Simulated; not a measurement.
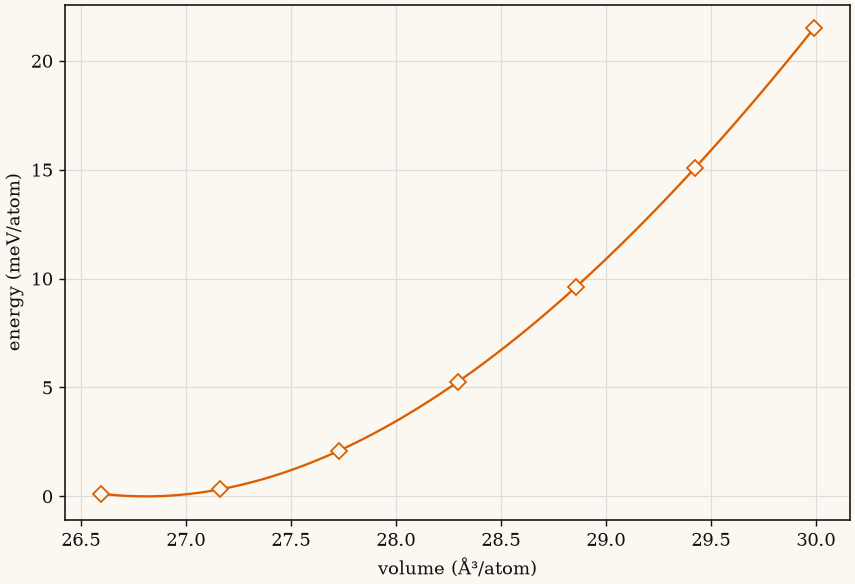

Plotted: energy against volume for KCl, space group Pm-3m (No. 221).

Structure:
```yaml
crystal:
  lattice:
    - [3.83920, 0.00000, 0.00000]
    - [0.00000, 3.83920, 0.00000]
    - [0.00000, 0.00000, 3.83920]
  atoms:
    - { symbol: K, position: [0.00000, 0.00000, 0.00000] }
    - { symbol: Cl, position: [0.50000, 0.50000, 0.50000] }
```

Computed with an electronic-structure code: plane-wave DFT, no spin polarisation; energies at scaled volumes of the given cell, shape and fractions fixed, counted from the fit's minimum, third-order Birch-Murnaghan fit. Level: r2SCAN.

```csv
setting,value
k mesh,7×7×7
occupations,Fermi–Dirac
smearing width,0.05 eV
potentials,built-in PAW
wave cutoff,500 eV
density cutoff,2000 eV
```

This calculation gives: equilibrium volume 26.81 Å³/atom and bulk modulus 22.8 GPa.

Now K is replaced by Na on all its sites, which gives NaCl in the same structure. The second calculation uses k mesh 8×8×8. What happens?

The equilibrium volume falls from 26.81 to 20.72 Å³/atom (−23 %) and the bulk modulus rises from 22.8 to 29.5 GPa (+29 %).

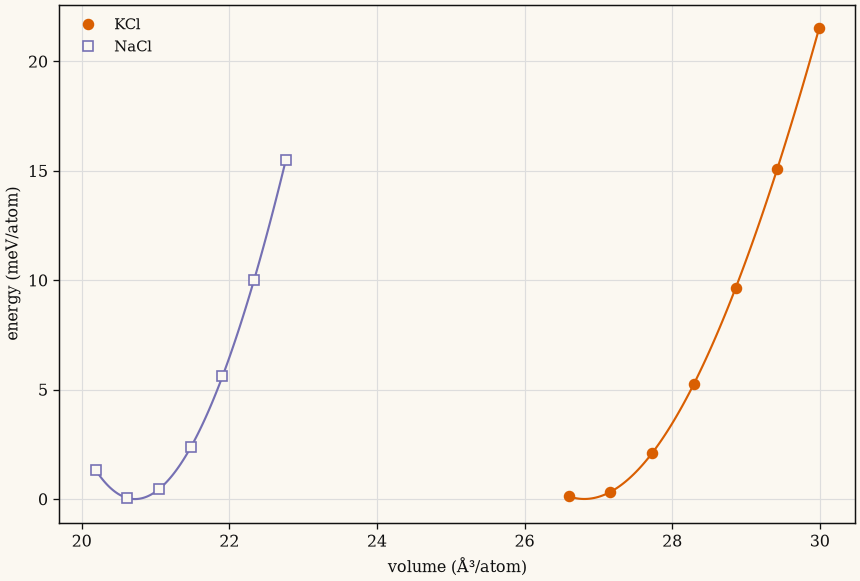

The two results together.

V0 and the bulk modulus come from third-order Birch–Murnaghan fits.

Cost: of two timed runs behind this (r2SCAN equation of state; inputs of 2 atoms), the shorter took 9.1 s of wall time and the longer 13 s, on 2 threads of Arm Neoverse V1 or Arm Neoverse V2. The hosts were shared, so the times are rough. The program was a development build.
